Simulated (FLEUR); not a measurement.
# Si (Fmmm) in FLEUR: notebook

The runs below take Si through band structure, equation of state, with r2SCAN.

Program: FLEUR MaX-R8.1 (later development tree). These are calculated values, not measurements. Logs are shortened: lines on timing, memory, paths and dates and some standing lists are left out, and cuts for length are marked.

### 1 The crystal as given

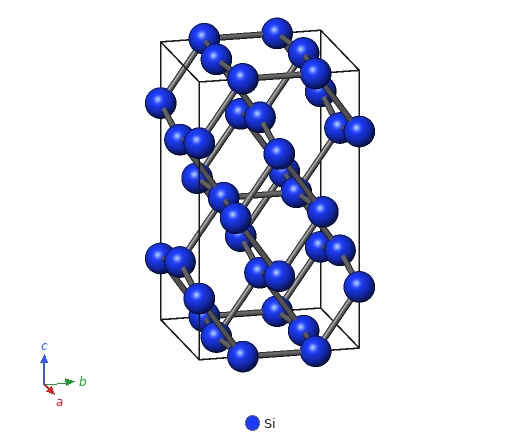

The structure, seen slightly off an axis (silicon blue).

This isn't the form of Si at room conditions, which is diamond.

### 2 Band structure, r2SCAN

Contents of inp.xml:

```xml
<?xml version="1.0" encoding="UTF-8" standalone="no"?>
<fleurInput fleurInputVersion="0.39">
   <comment>
      Si                                                                                                  
   </comment>
   <calculationSetup>
      <cutoffs Kmax="4.62" Gmax="14.3" GmaxXC="14.3" numbands="0"/>
      <scfLoop itmax="80" minDistance="0.0001" maxIterBroyd="30" imix="Anderson" alpha="0.05" precondParam="0.0" spinf="2.0" sdNocoIR="T"/>
      <coreElectrons ctail="F" frcor="F" kcrel="0" coretail_lmax="0"/>
      <xcFunctional name="LibXC" relativisticCorrections="F">
         <LibXCName exchange="mgga_x_r2scan" correlation="mgga_c_r2scan"/>
         <AuxGGA exchange="117" correlation="130"/>
      </xcFunctional>
      <magnetism jspins="1"/>
      <soc l_soc="F" theta="0.0" phi="0.0" spav="F"/>
      <expertModes spex="0" secvar="F"/>
      <geometryOptimization l_f="F" forcealpha="1.0" forcemix="BFGS" epsdisp="0.00001" epsforce="0.00001"/>
      <ldaU l_linMix="F" mixParam="0.05" spinf="1.0"/>
   </calculationSetup>
   <cell>
      <bzIntegration valenceElectrons="48.0" mode="hist" fermiSmearingEnergy="0.00183747">
         <kPointListSelection listName="default-1"/>
         <!-- k-points included here -->
         <xi:include xmlns:xi="http://www.w3.org/2001/XInclude" href="kpts.xml"> </xi:include>
      </bzIntegration>
      <!-- symmetry operations included here -->
      <xi:include xmlns:xi="http://www.w3.org/2001/XInclude" href="sym.xml"> </xi:include>
      <bulkLattice scale="1.0">
         <bravaisMatrix>
            <row-1>    0.0000000000000000     5.0264796464398298     8.7744586243866092</row-1>
            <row-2>    4.5774226900919546     0.0000000000000000     8.7744586243866092</row-2>
            <row-3>    4.5774226900919546     5.0264796464398298     0.0000000000000000</row-3>
         </bravaisMatrix>
      </bulkLattice>
   </cell>
   <atomSpecies>
      <species name="Silicon (Si)" element="Si" atomicNumber="14">
         <mtSphere radius="2.12" gridPoints="701" logIncrement="0.016"/>
         <atomicCutoffs lmax="8" lnonsphr="8"/>
         <electronConfig flipSpins="F">
            <coreConfig>(1s1/2)</coreConfig>
            <valenceConfig>(2s1/2) (2p1/2) (2p3/2) (3s1/2) (3p1/2) (3p3/2)</valenceConfig>
            <stateOccupation state="(3p1/2)" spinUp="0.333333" spinDown="0.333333"/>
            <stateOccupation state="(3p3/2)" spinUp="0.666667" spinDown="0.666667"/>
         </electronConfig>
         <energyParameters s="3" p="3" d="3" f="4"/>
         <lo type="SCLO" l="0" n="2" eDeriv="0"/>
         <lo type="SCLO" l="1" n="2" eDeriv="0"/>
         <lo type="SCLO" l="2" n="3" eDeriv="2"/>
         <lo type="SCLO" l="3" n="4" eDeriv="2"/>
      </species>
   </atomSpecies>
   <atomGroups>
      <atomGroup species="Silicon (Si)">
         <relPos label="                   1">.2202307000 .2202307000 -.2202307000</relPos>
         <relPos label="                   2">-.2202307000 -.2202307000 .2202307000</relPos>
         <force calculate="T" relaxXYZ="TTT"/>
      </atomGroup>
      <atomGroup species="Silicon (Si)">
         <relPos label="                   3">.2726057200 -.2726057200 .2726057200</relPos>
         <relPos label="                   4">-.2726057200 .2726057200 -.2726057200</relPos>
         <force calculate="T" relaxXYZ="TTT"/>
      </atomGroup>
   </atomGroups>
   <output dos="F" band="F" slice="F">
      <checks vchk="F" cdinf="F"/>
      <bandDOS minEnergy="-.5*Htr" maxEnergy="0.5*Htr" sigma="0.015" storeEVData="T"/>
      <vacuumDOS vacdos="F" integ="F" star="F" nstars="0" locx1="0.0" locy1="0.0" locx2="0.0" locy2="0.0" nstm="0" tworkf="0.0"/>
      <unfoldingBand unfoldBand="F" supercellX="1" supercellY="1" supercellZ="1"/>
      <plotting iplot="0" polar="F">
         <plot TwoD="T" vec1="  1.0  0.0  0.0" vec2="  0.0  1.0  0.0" vec3="  0.0  0.0  1.0" zero="  0.0  0.0  0.0" file="plot"/>
      </plotting>
      <chargeDensitySlicing numkpt="0" minEigenval="0.0" maxEigenval="0.0" nnne="0" pallst="F"/>
      <specialOutput eonly="F"/>
      <moessbauerParams electricFieldGradient="T" isomerShift="T" coreHyperfine="T" valenceHyperfine="T"/>
      <magneticCircularDichroism mcd="F" energyLo="-10.0" energyUp="0.0"/>
   </output>
  <!-- We include the file relax.xml here to enable relaxations (see documentation) -->
  <xi:include xmlns:xi="http://www.w3.org/2001/XInclude" href="relax.xml"> <xi:fallback/> </xi:include>
</fleurInput>
```

Contents of crystal.txt:

```
Si
&input cartesian=F /
0.0000000000  2.6598984800  4.6432435421
2.4222677723  0.0000000000  4.6432435421
2.4222677723  2.6598984800  0.0000000000
1.8897261246
1.0 1.0 1.0

4
14 0.2202307000  0.2202307000  0.7797693000
14 0.7797693000  0.7797693000  0.2202307000
14 0.2726057200  0.7273942800  0.2726057200
14 0.7273942800  0.2726057200  0.7273942800

&kpt div1=8 div2=8 div3=8 gamma=T /
```

Contents of inp.xml (bands):

```
<?xml version="1.0" encoding="UTF-8" standalone="no"?>
<fleurInput fleurInputVersion="0.39">
   <comment>
      Si                                                                                                  
   </comment>
   <calculationSetup>
      <cutoffs Kmax="4.62" Gmax="14.3" GmaxXC="14.3" numbands="0"/>
      <scfLoop itmax="80" minDistance="0.0001" maxIterBroyd="30" imix="Anderson" alpha="0.05" precondParam="0.0" spinf="2.0" sdNocoIR="T"/>
      <coreElectrons ctail="F" frcor="F" kcrel="0" coretail_lmax="0"/>
      <xcFunctional name="LibXC" relativisticCorrections="F">
         <LibXCName exchange="mgga_x_r2scan" correlation="mgga_c_r2scan"/>
         <AuxGGA exchange="117" correlation="130"/>
      </xcFunctional>
      <magnetism jspins="1"/>
      <soc l_soc="F" theta="0.0" phi="0.0" spav="F"/>
      <expertModes spex="0" secvar="F"/>
      <geometryOptimization l_f="F" forcealpha="1.0" forcemix="BFGS" epsdisp="0.00001" epsforce="0.00001"/>
      <ldaU l_linMix="F" mixParam="0.05" spinf="1.0"/>
   </calculationSetup>
   <cell>
      <bzIntegration valenceElectrons="48.0" mode="hist" fermiSmearingEnergy="0.00183747">
         <kPointListSelection listName="path-1"/>
         <!-- k-points included here -->
         <xi:include xmlns:xi="http://www.w3.org/2001/XInclude" href="kpts.xml"> </xi:include>
      </bzIntegration>
      <!-- symmetry operations included here -->
      <xi:include xmlns:xi="http://www.w3.org/2001/XInclude" href="sym.xml"> </xi:include>
      <bulkLattice scale="1.0">
         <bravaisMatrix>
            <row-1>    0.0000000000000000     5.0264796464398298     8.7744586243866092</row-1>
            <row-2>    4.5774226900919546     0.0000000000000000     8.7744586243866092</row-2>
            <row-3>    4.5774226900919546     5.0264796464398298     0.0000000000000000</row-3>
         </bravaisMatrix>
      </bulkLattice>
   </cell>
   <atomSpecies>
      <species name="Silicon (Si)" element="Si" atomicNumber="14">
         <mtSphere radius="2.12" gridPoints="701" logIncrement="0.016"/>
         <atomicCutoffs lmax="8" lnonsphr="8"/>
         <electronConfig flipSpins="F">
            <coreConfig>(1s1/2)</coreConfig>
            <valenceConfig>(2s1/2) (2p1/2) (2p3/2) (3s1/2) (3p1/2) (3p3/2)</valenceConfig>
            <stateOccupation state="(3p1/2)" spinUp="0.333333" spinDown="0.333333"/>
            <stateOccupation state="(3p3/2)" spinUp="0.666667" spinDown="0.666667"/>
         </electronConfig>
         <energyParameters s="3" p="3" d="3" f="4"/>
         <lo type="SCLO" l="0" n="2" eDeriv="0"/>
         <lo type="SCLO" l="1" n="2" eDeriv="0"/>
         <lo type="SCLO" l="2" n="3" eDeriv="2"/>
         <lo type="SCLO" l="3" n="4" eDeriv="2"/>
      </species>
   </atomSpecies>
   <atomGroups>
      <atomGroup species="Silicon (Si)">
         <relPos label="                   1">.2202307000 .2202307000 -.2202307000</relPos>
         <relPos label="                   2">-.2202307000 -.2202307000 .2202307000</relPos>
         <force calculate="T" relaxXYZ="TTT"/>
      </atomGroup>
      <atomGroup species="Silicon (Si)">
         <relPos label="                   3">.2726057200 -.2726057200 .2726057200</relPos>
         <relPos label="                   4">-.2726057200 .2726057200 -.2726057200</relPos>
         <force calculate="T" relaxXYZ="TTT"/>
      </atomGroup>
   </atomGroups>
   <output dos="F" band="T" slice="F">
      <checks vchk="F" cdinf="F"/>
      <bandDOS minEnergy="-.5*Htr" maxEnergy="0.5*Htr" sigma="0.015" storeEVData="T"/>
      <vacuumDOS vacdos="F" integ="F" star="F" nstars="0" locx1="0.0" locy1="0.0" locx2="0.0" locy2="0.0" nstm="0" tworkf="0.0"/>
      <unfoldingBand unfoldBand="F" supercellX="1" supercellY="1" supercellZ="1"/>
      <plotting iplot="0" polar="F">
         <plot TwoD="T" vec1="  1.0  0.0  0.0" vec2="  0.0  1.0  0.0" vec3="  0.0  0.0  1.0" zero="  0.0  0.0  0.0" file="plot"/>
      </plotting>
      <chargeDensitySlicing numkpt="0" minEigenval="0.0" maxEigenval="0.0" nnne="0" pallst="F"/>
      <specialOutput eonly="F"/>
      <moessbauerParams electricFieldGradient="T" isomerShift="T" coreHyperfine="T" valenceHyperfine="T"/>
      <magneticCircularDichroism mcd="F" energyLo="-10.0" energyUp="0.0"/>
   </output>
  <!-- We include the file relax.xml here to enable relaxations (see documentation) -->
  <xi:include xmlns:xi="http://www.w3.org/2001/XInclude" href="relax.xml"> <xi:fallback/> </xi:include>
</fleurInput>
```

Potentials or basis: all-electron, FLAPW.

On the command line:

```
> inpgen -f crystal.txt -profile fastHighL
> # inp.xml edited to the form shown
> fleur_MPI
> fleur_MPI   # second run, on inp.xml (bands)
```

Standard output:

```text
Welcome to FLEUR        (www.flapw.de)
      MaX-Release 8.1          (www.max-centre.eu)
 func_ids         498         497         498         497
 MetaGGA potential functional detected - V_tau will be computed
 Auxiliary Potential for radial basis: exchange=         117  correlation=         130
The functional 'Re-regularized SCAN exchange by Furness et al' is an exchange functional, it belongs to the 'MGGA' family and is defined in the reference(s):
[1] J. W. Furness, A. D. Kaplan, J. Ning, J. P. Perdew, and J. Sun.,  J. Phys. Chem. Lett. 11, 8208-8215 (2020)
[2] J. W. Furness, A. D. Kaplan, J. Ning, J. P. Perdew, and J. Sun.,  J. Phys. Chem. Lett. 11, 9248-9248 (2020)
The functional 'Re-regularized SCAN correlation by Furness et al' is a correlation functional, it belongs to the 'MGGA' family and is defined in the reference(s):
[1] J. W. Furness, A. D. Kaplan, J. Ning, J. P. Perdew, and J. Sun.,  J. Phys. Chem. Lett. 11, 8208-8215 (2020)
[2] J. W. Furness, A. D. Kaplan, J. Ning, J. P. Perdew, and J. Sun.,  J. Phys. Chem. Lett. 11, 9248-9248 (2020)
 Using same functional for VXC and EXC

 ========== k-point set info ==========
 Selected k-point list: default-1
 k-point list type: mesh
 8 x 8 x 8
 Number of k points: 95

 ------------Calculation Setup---------------------------
 Number of MPI-tasks      :            1
 Number of PE/node        :            1
 Number of OMP-threads    :            1
 Most efficient MPI parallelization for:
           1           5          19          95
 Additional eigenvalue parallelization possible
 Number of basis functions:          802
 Approximate size of matrices (H+S) per k-point:         0.010 GB
 --------------------------------------------------------
The functional 'Hammer, Hansen, and Norskov' is an exchange functional, it belongs to the 'GGA' family and is defined in the reference(s):
[1] B. Hammer, L. B. Hansen, and J. K. Nørskov.,  Phys. Rev. B 59, 7413 (1999)
The functional 'Perdew, Burke & Ernzerhof' is a correlation functional, it belongs to the 'GGA' family and is defined in the reference(s):
[1] J. P. Perdew, K. Burke, and M. Ernzerhof.,  Phys. Rev. Lett. 77, 3865 (1996)
[2] J. P. Perdew, K. Burke, and M. Ernzerhof.,  Phys. Rev. Lett. 78, 1396 (1997)
 Using same functional for VXC and EXC
 Using auxiliary GGA potential for the first iteration of MetaGGA calculation.
 Reset of history
 Reset of history
 Iteration:     1   Distance:      13.43492068 me/bohr^3
The functional 'Hammer, Hansen, and Norskov' is an exchange functional, it belongs to the 'GGA' family and is defined in the reference(s):
[1] B. Hammer, L. B. Hansen, and J. K. Nørskov.,  Phys. Rev. B 59, 7413 (1999)
The functional 'Perdew, Burke & Ernzerhof' is a correlation functional, it belongs to the 'GGA' family and is defined in the reference(s):
[1] J. P. Perdew, K. Burke, and M. Ernzerhof.,  Phys. Rev. Lett. 77, 3865 (1996)
[2] J. P. Perdew, K. Burke, and M. Ernzerhof.,  Phys. Rev. Lett. 78, 1396 (1997)
 Using same functional for VXC and EXC
 Iteration:     2   Distance:      13.10836874 me/bohr^3
The functional 'Hammer, Hansen, and Norskov' is an exchange functional, it belongs to the 'GGA' family and is defined in the reference(s):
[1] B. Hammer, L. B. Hansen, and J. K. Nørskov.,  Phys. Rev. B 59, 7413 (1999)
The functional 'Perdew, Burke & Ernzerhof' is a correlation functional, it belongs to the 'GGA' family and is defined in the reference(s):
[1] J. P. Perdew, K. Burke, and M. Ernzerhof.,  Phys. Rev. Lett. 77, 3865 (1996)
[2] J. P. Perdew, K. Burke, and M. Ernzerhof.,  Phys. Rev. Lett. 78, 1396 (1997)
 Using same functional for VXC and EXC
 Iteration:     3   Distance:      12.41062527 me/bohr^3
The functional 'Hammer, Hansen, and Norskov' is an exchange functional, it belongs to the 'GGA' family and is defined in the reference(s):
[1] B. Hammer, L. B. Hansen, and J. K. Nørskov.,  Phys. Rev. B 59, 7413 (1999)
The functional 'Perdew, Burke & Ernzerhof' is a correlation functional, it belongs to the 'GGA' family and is defined in the reference(s):
[1] J. P. Perdew, K. Burke, and M. Ernzerhof.,  Phys. Rev. Lett. 77, 3865 (1996)
[2] J. P. Perdew, K. Burke, and M. Ernzerhof.,  Phys. Rev. Lett. 78, 1396 (1997)
 Using same functional for VXC and EXC
 Iteration:     4   Distance:       1.62706841 me/bohr^3
The functional 'Hammer, Hansen, and Norskov' is an exchange functional, it belongs to the 'GGA' family and is defined in the reference(s):
[1] B. Hammer, L. B. Hansen, and J. K. Nørskov.,  Phys. Rev. B 59, 7413 (1999)
The functional 'Perdew, Burke & Ernzerhof' is a correlation functional, it belongs to the 'GGA' family and is defined in the reference(s):
[1] J. P. Perdew, K. Burke, and M. Ernzerhof.,  Phys. Rev. Lett. 77, 3865 (1996)
[2] J. P. Perdew, K. Burke, and M. Ernzerhof.,  Phys. Rev. Lett. 78, 1396 (1997)
 Using same functional for VXC and EXC
 Iteration:     5   Distance:       0.83262903 me/bohr^3
The functional 'Hammer, Hansen, and Norskov' is an exchange functional, it belongs to the 'GGA' family and is defined in the reference(s):
[... 46 lines left out ...]
 Using same functional for VXC and EXC
 Iteration:    12   Distance:       0.00105747 me/bohr^3
The functional 'Hammer, Hansen, and Norskov' is an exchange functional, it belongs to the 'GGA' family and is defined in the reference(s):
[1] B. Hammer, L. B. Hansen, and J. K. Nørskov.,  Phys. Rev. B 59, 7413 (1999)
The functional 'Perdew, Burke & Ernzerhof' is a correlation functional, it belongs to the 'GGA' family and is defined in the reference(s):
[1] J. P. Perdew, K. Burke, and M. Ernzerhof.,  Phys. Rev. Lett. 77, 3865 (1996)
[2] J. P. Perdew, K. Burke, and M. Ernzerhof.,  Phys. Rev. Lett. 78, 1396 (1997)
 Using same functional for VXC and EXC
 Iteration:    13   Distance:       0.00078042 me/bohr^3
The functional 'Hammer, Hansen, and Norskov' is an exchange functional, it belongs to the 'GGA' family and is defined in the reference(s):
[1] B. Hammer, L. B. Hansen, and J. K. Nørskov.,  Phys. Rev. B 59, 7413 (1999)
The functional 'Perdew, Burke & Ernzerhof' is a correlation functional, it belongs to the 'GGA' family and is defined in the reference(s):
[1] J. P. Perdew, K. Burke, and M. Ernzerhof.,  Phys. Rev. Lett. 77, 3865 (1996)
[2] J. P. Perdew, K. Burke, and M. Ernzerhof.,  Phys. Rev. Lett. 78, 1396 (1997)
 Using same functional for VXC and EXC
 Iteration:    14   Distance:       0.00010191 me/bohr^3
The functional 'Hammer, Hansen, and Norskov' is an exchange functional, it belongs to the 'GGA' family and is defined in the reference(s):
[1] B. Hammer, L. B. Hansen, and J. K. Nørskov.,  Phys. Rev. B 59, 7413 (1999)
The functional 'Perdew, Burke & Ernzerhof' is a correlation functional, it belongs to the 'GGA' family and is defined in the reference(s):
[1] J. P. Perdew, K. Burke, and M. Ernzerhof.,  Phys. Rev. Lett. 77, 3865 (1996)
[2] J. P. Perdew, K. Burke, and M. Ernzerhof.,  Phys. Rev. Lett. 78, 1396 (1997)
 Using same functional for VXC and EXC
 Iteration:    15   Distance:       0.00009438 me/bohr^3

 ********************************************************************
 Run finished successfully
 Stop message:
   all done
 ********************************************************************
```

It took 5.3 min on 1 thread of Arm Neoverse V2, shared host; peak memory 0.12 GiB.

Results:

| Item | Value |
| --- | --- |
| Free energy | -31579.7212 eV |
| Band gap along the path | none (metal or under the smearing width) |
| Valence electrons inside the program's atomic spheres | Si 10.00, 10.05 (radii Si 2.12 bohr) |

Levels at the corners of the path, in eV from the Fermi level:
| point | band 22 | band 23 | band 24 | band 25 | band 26 | band 27 |
| --- | --- | --- | --- | --- | --- | --- |
| Γ | -2.46 | -2.08 | -1.84 | -1.29 | 1.47 | 2.08 |
| Y | -5.47 | -3.13 | -2.67 | -2.16 | -1.84 | 5.58 |
| C | -3.31 | -2.84 | -2.40 | -1.88 | -1.50 | 4.28 |
| D | -6.55 | -2.70 | -2.24 | -1.73 | 1.55 | 4.66 |
| X | -6.86 | -2.72 | -2.25 | -1.75 | 1.53 | 4.88 |
| Γ | -2.46 | -2.08 | -1.84 | -1.29 | 1.47 | 2.08 |
| Z | -2.62 | -0.01 | 1.06 | 1.91 | 2.98 | 3.32 |
| D1 | -6.55 | -2.70 | -2.24 | -1.73 | 1.55 | 4.66 |
| H | -6.55 | -3.48 | -2.57 | -0.91 | 1.96 | 3.80 |
| C | -3.31 | -2.84 | -2.40 | -1.88 | -1.50 | 4.28 |
| C1 | -3.31 | -2.84 | -2.40 | -1.88 | -1.50 | 4.28 |
| Z | -2.62 | -0.01 | 1.06 | 1.91 | 2.98 | 3.32 |
| X | -6.86 | -2.72 | -2.25 | -1.75 | 1.53 | 4.88 |
| H1 | -6.55 | -3.48 | -2.57 | -0.91 | 1.96 | 3.80 |
| H | -6.55 | -3.48 | -2.57 | -0.91 | 1.96 | 3.80 |
| Y | -5.47 | -3.13 | -2.67 | -2.16 | -1.84 | 5.58 |
| L | -1.46 | -1.37 | 0.26 | 0.37 | 0.53 | 3.39 |
| Γ | -2.46 | -2.08 | -1.84 | -1.29 | 1.47 | 2.08 |

Core levels (eV from the Fermi level):
| atom | levels |
| --- | --- |
| 1 Si | 1s1/2 -1780.9 |
| 2 Si | 1s1/2 -1780.9 |
| 3 Si | 1s1/2 -1780.7 |
| 4 Si | 1s1/2 -1780.7 |

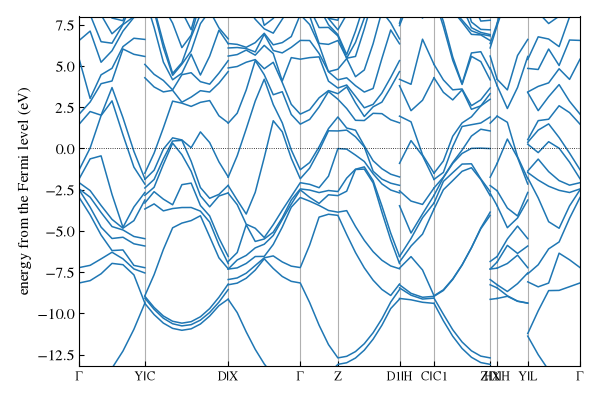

Bands along the path. Deeper bands lie below the picture.

Caveat: the meta-GGA is that of a development version, with a GGA for the radial functions and cores and without core tails.

### 3 Equation of state, r2SCAN, 14.06 Å³/atom (volume scaled by 0.94)

Edit inp.xml of step 2 so:

```diff
@@ -6,3 +6,3 @@
    <calculationSetup>
-      <cutoffs Kmax="4.62" Gmax="14.3" GmaxXC="14.3" numbands="0"/>
+      <cutoffs Kmax="4.78" Gmax="14.8" GmaxXC="14.8" numbands="0"/>
       <scfLoop itmax="80" minDistance="0.0001" maxIterBroyd="30" imix="Anderson" alpha="0.05" precondParam="0.0" spinf="2.0" sdNocoIR="T"/>
@@ -27,3 +27,3 @@
       <xi:include xmlns:xi="http://www.w3.org/2001/XInclude" href="sym.xml"> </xi:include>
-      <bulkLattice scale="1.0">
+      <bulkLattice scale="0.9795861087">
          <bravaisMatrix>
@@ -37,3 +37,3 @@
       <species name="Silicon (Si)" element="Si" atomicNumber="14">
-         <mtSphere radius="2.12" gridPoints="701" logIncrement="0.016"/>
+         <mtSphere radius="2.05" gridPoints="701" logIncrement="0.016"/>
          <atomicCutoffs lmax="8" lnonsphr="8"/>
```

Potentials or basis: all-electron, FLAPW.

On the command line:

```
> inpgen -f crystal.txt -profile fastHighL
> # inp.xml edited to the form shown
> fleur_MPI
```

Wall time 5.5 min (1 thread of Arm Neoverse V2, shared host); peak memory 0.13 GiB.

It converged, with:

* Free energy: -31579.5751 eV
* Band gap on the k mesh: none (metal or under the smearing width)
* Valence electrons inside the program's atomic spheres: Si 9.87, 9.93 (radii Si 2.05 bohr)

Caveat: the meta-GGA is that of a development version, with a GGA for the radial functions and cores and without core tails.

(Part 1 of 2 ends here.)
